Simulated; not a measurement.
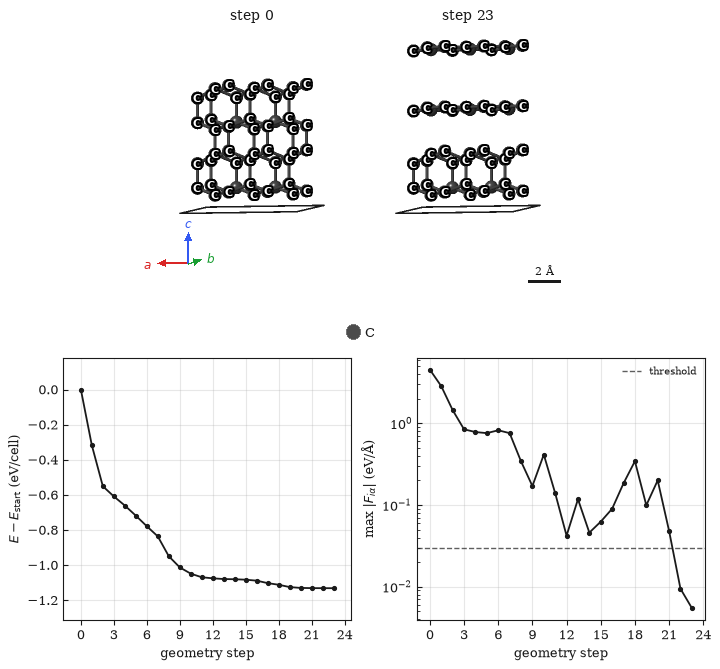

First and last geometry of a constrained relaxation of a slab of composition C (cut from the P6_3/mmc phase), with the history of the run. Style: ball-and-stick. Shown: the 3 × 2 repeat of the cell, outlined in the plane, without the vacuum, from a free direction.

Case: clean slab, lower half held. The slab is the (0 0 1) face of C. 4 atoms are held fixed.

Method: DFT PBEsol, scalar-relativistic, plane waves, PAW. (plane-wave cutoff 420 eV; k-point mesh 12 × 12 × 1; occupations gaussian; smearing width 0.05 eV; no spin polarisation; dipole correction; atoms relaxed in a fixed cell; force threshold 0.03 eV/Å; at most 70 steps)

### Did the run converge, and what did it change?

It converged. A C atom moves most: 3.00 Å along the normal (+c). The cell doesn't change. Among the contacts that change: C–C 1.558 → 3.818 Å, C–C 1.558 → 2.804 Å, C–C 1.534 → 1.443 Å. Near contacts open, among them: C–C (1.56 → 2.80 Å), C–C (1.56 → 3.82 Å). Bond angles that change, for instance: C–C–C 109.0° → 120.0°. The energy falls by 1.131 eV per cell of the calculation in 23 geometry steps. The largest force component left free by the constraints goes from 4.5 to 0.0055 eV/Å.

Timing: a run of the PBEsol relaxation behind this (8 atoms in its input) took 4.2 min (wall time) on 2 threads of AMD EPYC (Zen 3), with a peak memory of 0.38 GiB. The command was `dft run input.yaml --threads 2 --pin off --max-ram 5120MiB --backend cpu --events-out ev --progress --plain --runs-dir out`. The host was shared, and the program was a development build.
